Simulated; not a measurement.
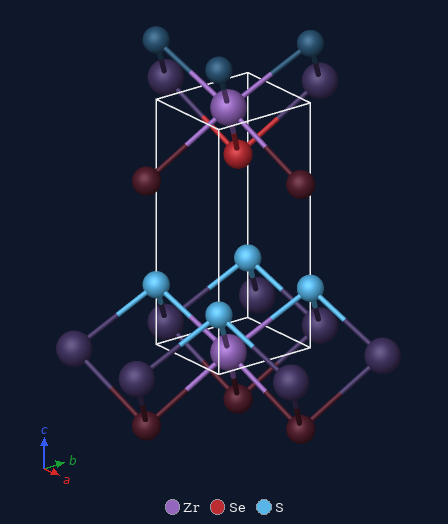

A ball-and-stick rendering, viewed slightly off an axis. The outline marks the simulation cell. Bonded atoms from the next cells complete the picture, in fainter colours.

The program read this input:
```yaml
crystal:
  lattice:
    - [3.7307705675, 0.0, 0.0]
    - [-1.8653852837, 3.2309420872, 0.0]
    - [0.0, 0.0, 6.0270398201]
  atoms:
    - { symbol: Zr, position: [0.6666666667, 0.3333333333, 0.0127782269] }
    - { symbol: Se, position: [0.3333333333, 0.6666666667, 0.7440943552] }
    - { symbol: S, position: [0.0, 0.0, 0.2431274279] }
kpoints:
  mp_grid: { grid: [6, 6, 4] }
  band_path:
    path:
      - [0.0, 0.0, 0.0]
      - [0.5, 0.0, 0.0]
      - [0.3333333333, 0.3333333333, 0.0]
      - [0.0, 0.0, 0.5]
      - [0.5, 0.0, 0.5]
      - [0.3333333333, 0.3333333333, 0.5]
      - [0.0, 0.5, 0.5]
    npoints: 1
hamiltonian:
  xc: hse06
scf:
  occupations: { method: fixed }
  n_extra_bands: 4
output:
  forces: true
  stress: true
  eigenvalues: true
  write_density: true
  write_potential: true
  elf: true
  volumetric_format: npy
```
Run as:
```sh
dft run input.yaml --threads 2 --pin off --max-ram 2211MiB --backend cpu --events-out ev --progress --plain --runs-dir out
```

The numbers come from DFT, HSE06, plane waves, PAW, using an energy cutoff of 420 eV, 6×6×4 k-points, no spin polarisation.

> Is the electronic structure metallic or gapped?

A semiconductor at this level, with a gap of 1.31 eV, indirect; the smallest direct gap is 2.04 eV.

> How far is the cell from zero pressure?

The computed pressure is 0.2 GPa (compressed: it would expand).

The model was built from a structure listed in the Materials Project. Earlier steps of the study may have refined or changed the cell and positions. It went into a calculation with the program.

Time and hardware: the HSE06 single point behind this (3 atoms in its input) took 2 min of wall time on 2 threads of Arm Neoverse V2, with a peak memory of 1.5 GiB. The host was shared, and the program was a development build.
